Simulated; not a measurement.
## Band-structure calculation, with input and output: Ti₂O (part 2 of 2)

Ti₂O (3 atoms in the cell); DFT r2SCAN, scalar-relativistic, plane waves, PAW, spin-polarised; cutoff 500 eV, 18×18×10 k-mesh, Gaussian smearing of 0.1 eV, collinear spins. The structure derives from an entry of the Crystallography Open Database.

Geometry of the input (Å; fractional positions):
```
2.9790  0.0000  0.0000
-1.4895  2.5799  0.0000
0.0000  0.0000  4.8053
Ti 0.6667  0.3333  0.2662
Ti 0.3333  0.6667  0.7338
O  0.0000  0.0000  0.0000
```

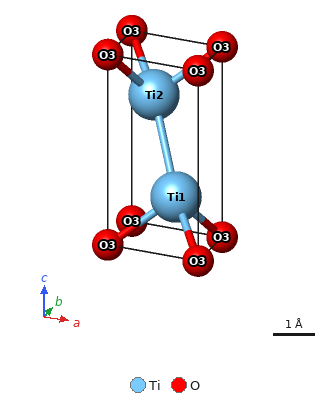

Fig. 1: The structure as given in the input (ball-and-stick view of the cell of the calculation, seen slightly off an axis; atoms are numbered from 1 in the order of the input).

```
WARN: the starting moments were not kept: the SCF closed with an absolute magnetisation of 6.0e-6 μB, where they sum to 2 μB in size (2 sites). That is at most 0.1 of that sum. Measured as dr2_m measures the in/out step, that magnetisation stands 5.8e-12 eV from none, at or under the dr2_threshold of 1.0e-7 eV: it is no larger than a step whose dr2_m would equal this threshold. The system may hold no moment; this SCF shows only that its start led to no more than that. To try another start: raise the starting moments (crystal.atoms[].spin, magnetization.per_species, magnetization.initial_magnetization, or on a non-collinear deck that types none of these the spinor_matrix: blocks that start its atoms; where the total moment is fixed, keep their sum and leave initial_magnetization as it is; typed ones take the place of any that the run laid by itself, positive ones on a crystal's lanthanoids without a Hubbard term where scf.initial_density.shell_occupations: [] is typed) or, if the notice of its spin-set hold's release reads "site moments contracting" or "site moments show no strong build", lengthen the hold (scf.mixing.spin_hold: { on: { confirm: 4 } }). Each may lead to a state that holds a moment. A second SCF, from the converged charge density, with the starting moments and any scf.initial_density.shell_occupations laid on it anew, would have followed, and was not run: the deck does not ask for one (magnetization.retry_lost_moments is false, the default). To let it run, set magnetization.retry_lost_moments: true and run the deck again, where that key's refused combinations let it; where memory then withholds it, that run's warning says so.
this state was not tested for a lower state beside it, because the mixer in use, unlike msr1, does not test its closes by its own steps (another_mixer; see scf.mixing.algorithm and scf.lower_state_search)
NSCF: frozen V_eff on 129 k-points
NSCF: frozen V_eff on 1027 k-points
SCF converged after 18 iterations
Magnetization: 0.0000 μB (15.0000 up, 15.0000 down)
Absolute magnetization: 0.0000 μB (∫|ρ↑−ρ↓|, with the PAW one-centre terms)
Spin contamination: 0.0000 ħ² per cell (⟨S²⟩ above its minimum at these occupations)
Per-site moments (μB) at R_I (Å): [(8.010035320547456e-7, 0.8841369373617475), (8.010035321910894e-7, 0.8841369373617475), (-6.435768401733896e-7, 0.8841369373617475)]
Free energy (F): -5580.689274 eV
Harris-Foulkes:  -5580.689274 eV  (|F-HF|=2.55e-11)
Internal energy: -5580.684141 eV  (E = F + TS)
E sigma→0 (E₀):  -5580.686708 eV
Entropy (-TS):   -0.005133 eV (-1.711 meV/atom)
Fermi energy:    15.195985 eV
--- Per-component energies (eV) ---
  E_band       = -299.452617
  E_kinetic    = 723.935791
  E_local      = -1777.057901  (includes V_loc(G=0)·N_el)
  E_nonlocal   = 61.252515
  E_hartree    = 718.783543
  E_xc         = -261.047966
  E_vxc        = -373.410521  (∫ρ·V_xc dr)
  E_paw        = -2273.191031  (= ΣΔE_a)
  E_vpaw       = -396.549470  (= ΣTr[D̂ρ^β])
  E_aug_tail   = 0.001242  (compensation charges beyond the density's cutoff)
  E_vtau       = 24.808669  (kinetic-family band-sum trace: ∫τ·v_τ [+ j·A + Jᵃ·Aᵃ] dr)
  E_ewald      = -2772.821479
  E_core_change = -0.538855  (= ΣΔE_core)
  E_smearing   = -0.005133  (= −TS)
  E_closure    = -0.000000  (closes the sum)
  Σ components = -5580.689274   (vs F -5580.689274, Δ=0.00e0)
--- Forces (eV/Å), atoms counted from 1 ---
  atom   1  Ti    -0.00000000    -0.00000000     0.11966514
  atom   2  Ti     0.00000000     0.00000000    -0.11966514
  atom   3  O     -0.00000000     0.00000000     0.00000000
  max |Σ_I F_I| component: 9.25e-18 eV/Å
--- Stress (GPa, compression-positive) ---
       -3.612925       0.000000       0.000000
        0.000000      -3.612925       0.000000
        0.000000      -0.000000      -1.777159
  P = ⅓ Tr σ = -3.0010 GPa (-30.010 kbar)
--- Band table (eV; the first three rows and the last of 660) ---
  k-point 0 ↑: bands = ["-44.5394", "-44.4187", "-20.1192", "-19.4912", "-19.4912", "-19.4097", "-19.4097", "-19.4046", "-7.3166", "7.1399", "8.7147", "8.7147", "11.0762", "14.9202", "15.4140", "15.7678", "15.7678", "16.3214", "16.3214", "16.4047", "16.4047", "19.1797"]
  k-point 1 ↑: bands = ["-44.5369", "-44.4212", "-20.1028", "-19.4899", "-19.4899", "-19.4230", "-19.4111", "-19.4111", "-7.3116", "7.0906", "8.7086", "8.7086", "11.2040", "14.7512", "15.5807", "15.7400", "15.7400", "16.2380", "16.2380", "16.5963", "16.5963", "19.0929"]
  k-point 2 ↑: bands = ["-44.5298", "-44.4285", "-20.0550", "-19.4862", "-19.4862", "-19.4758", "-19.4147", "-19.4147", "-7.2982", "6.9701", "8.6929", "8.6929", "11.5546", "14.4544", "15.6264", "15.6264", "15.8571", "16.3428", "16.3428", "16.8360", "16.8360", "18.8463"]
  k-point 329 ↓: bands = ["-44.4048", "-44.4048", "-19.8997", "-19.8997", "-19.8007", "-19.8005", "-19.4950", "-19.4950", "-6.8512", "7.1796", "7.1796", "7.9218", "13.7581", "14.2228", "14.2228", "16.3541", "16.3541", "16.6453", "17.9857", "17.9857", "18.3319", "18.6209"]
--- Löwdin populations: 3 sites ---
  site symbol       q [e]    m [muB]
     0     Ti     11.4807     0.0000
     1     Ti     11.4807     0.0000
     2      O      6.7693    -0.0000
  spilling = 0.008974 (of n_electrons = 30.000000)
--- Bader charges: 3 sites ---
  site symbol  charge [e]  shift [e]    m [muB]
     0     Ti      0.7373     0.0003     0.0000
     1     Ti      0.7373     0.0003     0.0000
     2      O     -1.4747     0.0006     0.0000
  estimated error of the sums over rays = 6.1e-4 e
```

## File bader_charges.tsv
```
# site	symbol	x_ang	y_ang	z_ang	partial_charge_e	electrons	volume_ang3	relative_density_drop	shared_charge_e	partial_wave_shift_e	spin_moment_mub
# quadrature_error_electrons = 6.1e-4
0	Ti	1.4895	0.8600	1.2790	0.73732	21.26268	13.25	-	0.73732	0.00031	0.00000
1	Ti	0.0000	1.7199	3.5263	0.73734	21.26266	13.25	-	0.73734	0.00031	0.00000
2	O	0.0000	0.0000	0.0000	-1.47466	9.47466	10.43	-	-1.47466	0.00062	0.00000
```

## File populations.tsv
```
# site	symbol	l	j	q_up	q_dn
# orbitals = lowdin
# n_electrons = 30.000000
# spilling = 0.008974
0	Ti	0_3S	-	0.960757	0.960757
0	Ti	0_4S	-	0.353902	0.353902
0	Ti	1_3P	-	2.995139	2.995139
0	Ti	2_3D	-	1.430573	1.430572
1	Ti	0_3S	-	0.960757	0.960757
1	Ti	0_4S	-	0.353902	0.353902
1	Ti	1_3P	-	2.995139	2.995139
1	Ti	2_3D	-	1.430573	1.430572
2	O	0_2S	-	0.877152	0.877152
2	O	1_2P	-	2.507490	2.507490
```

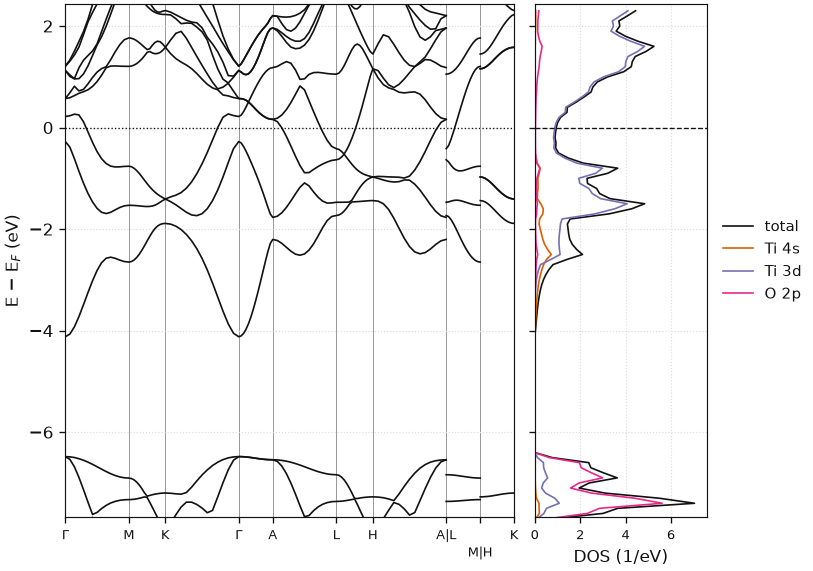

Fig. 2: Band structure along Γ–M–K–Γ–A–L–H–A|L–M|H–K and density of states (projected on Löwdin-orthogonalised atomic shells), with energies from the Fermi level. Bands cross the Fermi level: a metal at this level of theory.

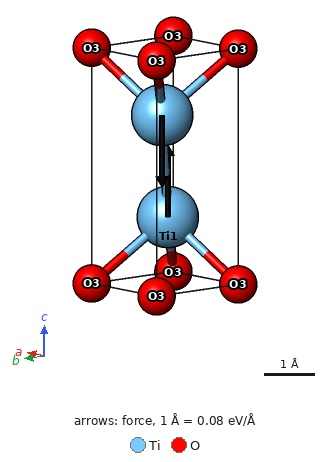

Fig. 3: Forces on the atoms as black arrows (ball-and-stick view of the cell of the calculation, seen at an oblique angle; atoms are numbered from 1 in the order of the input). The largest act on Ti1, Ti2 (0.12 eV/Å). The geometry is not a stationary point of this energy.

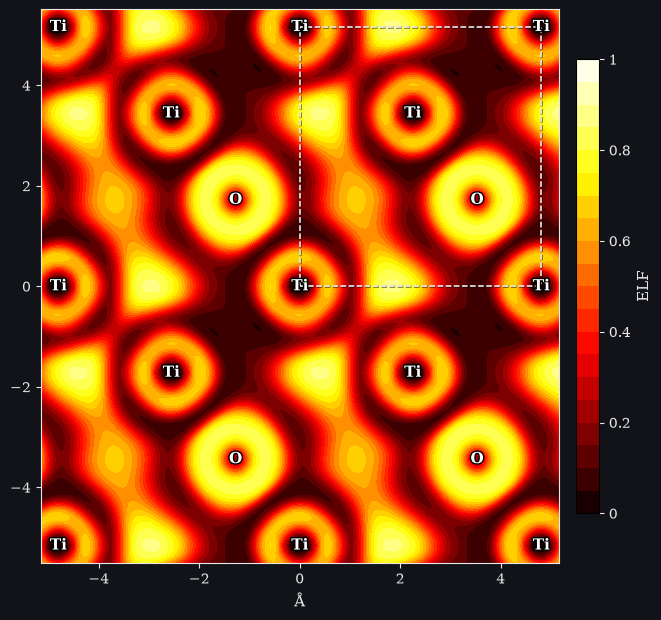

Fig. 4: ELF on the (110) plane of the conventional cell. Atoms in the plane: Ti and O. Ti–O (2.14 Å): the ELF is about 0.10 at the midpoint (no shared pair; the contact is polar). Ti–Ti (2.83 Å): the ELF is about 0.30 at the midpoint (no localised pair between them).The strong features right at Ti lie inside the PAW spheres (semicore, d or f shells) and say nothing about bonding. In a PAW calculation such maps are meaningful between the atoms, not at the nuclei.

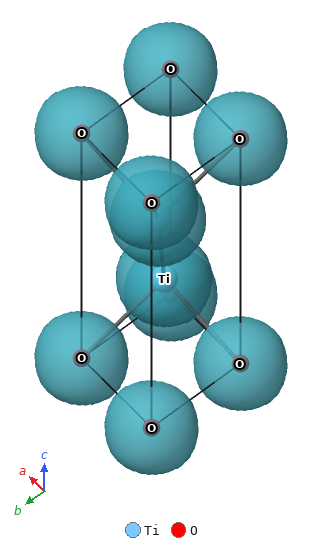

Fig. 5: Isosurface of the valence charge density (pseudo) at 0.6 e/Å³ (cyan), seen at an oblique angle. Sticks mark near contacts. The outline is the cell set on symmetry axes. At this value the density breaks into separate islands; it holds about 75 % of the electrons treated as valence (semicore included). It is pinched off along the Ti–O (2.14 Å) and Ti–Ti (2.83 Å) contacts. On the grid the lowest density along these lines, outside the cores, is 0.42 e/Å³ (Ti–O, 2.14 Å) and 0.23 e/Å³ (Ti–Ti, 2.83 Å).

## Key numbers

```csv
quantity,value
outcome,converged
space group (tolerance 0.01 Å),P-3m1 (164)
electrons treated,30
free energy,−5580.6893 eV
Fermi energy,15.196 eV
gap on the k-point mesh,none (metallic)
net moment of the cell,0.00 μB
integrated absolute moment,0.00 μB
pressure,−3.00 GPa
largest force (length of the vector),0.120 eV/Å
hardware,"1 thread of Intel Xeon @ 2.70GHz, 189 GiB of memory available, shared host"
wall time,4.2 min
peak memory,1.2 GiB
```

## Notes

The electronic state found may not be the lowest one. Warnings of the run: starting moments were lost or changed; no lower state was ruled out.
